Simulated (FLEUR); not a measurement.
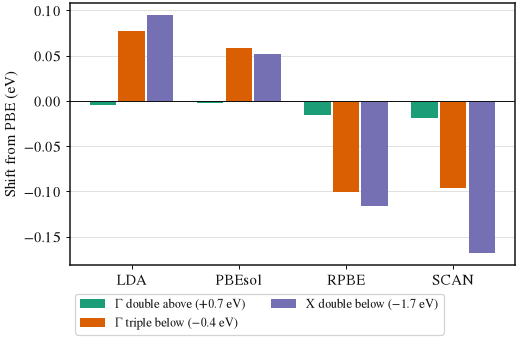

Levels near the Fermi level of rocksalt TaC, space group Fm-3m (No. 225), 2 atoms in the primitive cell (cubic a = 4.446 Å), a metal, by five methods on one cell, as shifts from PBE. Each level is counted from the Fermi level of its run and named by k point, degeneracy (spin aside) and side; the legend gives its PBE energy.

### Which method departs most from PBE, and how?

SCAN: it moves Γ double above by −0.02 eV, Γ triple below by −0.10 eV and X double below by −0.17 eV.

```csv
method,Γ double above (eV),Γ triple below (eV),X double below (eV)
LDA,0.71,−0.37,−1.62
PBE,0.72,−0.45,−1.72
PBEsol,0.72,−0.39,−1.67
RPBE,0.70,−0.55,−1.83
SCAN,0.70,−0.54,−1.89
```

Settings. LDA: all-electron, 10×10×10 k mesh, Fermi-Dirac smearing of 0.05 eV (FLEUR MaX-R8.1 (later development tree)). PBE: all-electron, 10×10×10 k mesh, Fermi-Dirac smearing of 0.05 eV (FLEUR MaX-R8.1 (later development tree)). PBEsol: all-electron, 10×10×10 k mesh, Fermi-Dirac smearing of 0.05 eV (FLEUR MaX-R8.1 (later development tree)). RPBE: all-electron, 10×10×10 k mesh, Fermi-Dirac smearing of 0.05 eV (FLEUR). SCAN: all-electron, 10×10×10 k mesh, Fermi-Dirac smearing of 0.05 eV (FLEUR MaX-R8.1 (later development tree)). No run carries moments or holds spin-orbit coupling.

Spin-orbit coupling is left out, which matters for Ta. SCAN: the meta-GGA is that of a development version, with a GGA for the radial functions and cores and without core tails. The Fermi levels are those of this mesh and smearing.

Wall time of the runs with 2 atoms in the input: LDA equation of state, 25 s; PBEsol single point, 25 s; RPBE band structure, 36 s; SCAN band structure, 63 s; PBE single point, 63 s. They ran on one thread of Arm Neoverse V1 or Intel Xeon 6975P-C (Granite Rapids). Launch command of the longest: `inpgen -f crystal.txt -profile fastHighL; fleur_MPI`. This isn't a like-for-like benchmark. The hosts were shared, so the times are rough.
